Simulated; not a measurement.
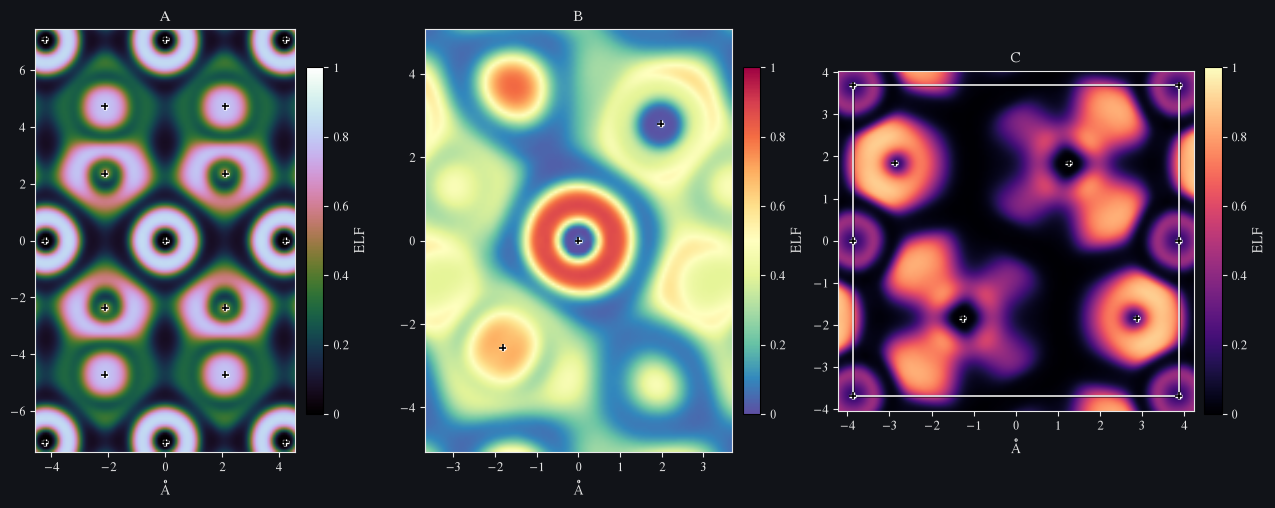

The ELF of 3 systems, each on a plane through atoms (crosses mark nuclei in the plane).

Method: DFT LDA, scalar-relativistic, plane waves, PAW.

System 1: La2Si3Rh, the (110) plane of the calculation cell. Space group P6/mmm; a structure from a database of computed crystals, not necessarily the ambient phase; computed without spin polarisation.

```xyz
24
Lattice="8.1898 0.0000 0.0000 -4.0949 7.0925 0.0000 0.0000 0.0000 8.4770" Properties=species:S:1:pos:R:3 pbc="T T T"
La    0.0000    0.0000    6.3577
La    0.0000    0.0000    2.1192
La    0.0000    7.0925    6.3577
La   -2.0474    3.5463    6.3577
La    2.0474    3.5463    6.3577
La    4.0948    0.0001    2.1192
La    6.1422    3.5463    2.1192
La    2.0474    3.5463    2.1192
Si    4.0949    4.7310    0.0010
Si    2.0451    1.1808    0.0010
Si    6.1446    1.1808    0.0010
Si    0.0000    2.3615    8.4759
Si    2.0497    5.9118    8.4759
Si   -2.0497    5.9118    8.4759
Si    0.0000    2.3615    4.2395
Si    2.0497    5.9118    4.2395
Si   -2.0497    5.9118    4.2395
Si    4.0949    4.7310    4.2375
Si    2.0451    1.1808    4.2375
Si    6.1446    1.1808    4.2375
Rh    4.0949    2.3642    8.4748
Rh    0.0000    4.7284    0.0021
Rh    0.0000    4.7284    4.2364
Rh    4.0949    2.3642    4.2406
```

System 2: BaGePt, the (011) plane of the conventional cell. Space group P2₁3.

System 3: MgH2SO5, the (100) plane of the conventional cell. Space group C2/c.

### Which map belongs to which system?

Panel A is system 1, La2Si3Rh: the plane holds La, Si and Rh. Si–Rh (2.37 Å): the ELF peaks at about 0.75 in the valence shell of Si, 0.8 Å from its nucleus, and is about 0.40 at the midpoint. Panel B is system 2, BaGePt: the plane holds Ba, Ge and Pt. Ba–Pt (3.15 Å): the ELF is about 0.15 at the midpoint; no localised pair shows between them. Panel C is system 3, MgH2SO5: the plane holds Mg, S and O.

Run times: 3 timed runs behind this (LDA single point; inputs of 12 to 24 atoms) needed 7.5 to 88 s of wall time each, on 4 to 8 threads of various AMD EPYC and Intel Xeon processors. Launch command of the longest: `dft run input.yaml --threads 4 --pin off --max-ram 10240MiB --backend cpu --events-out ev --progress --plain --runs-dir out`. The hosts were shared with other jobs. The program was a development build.
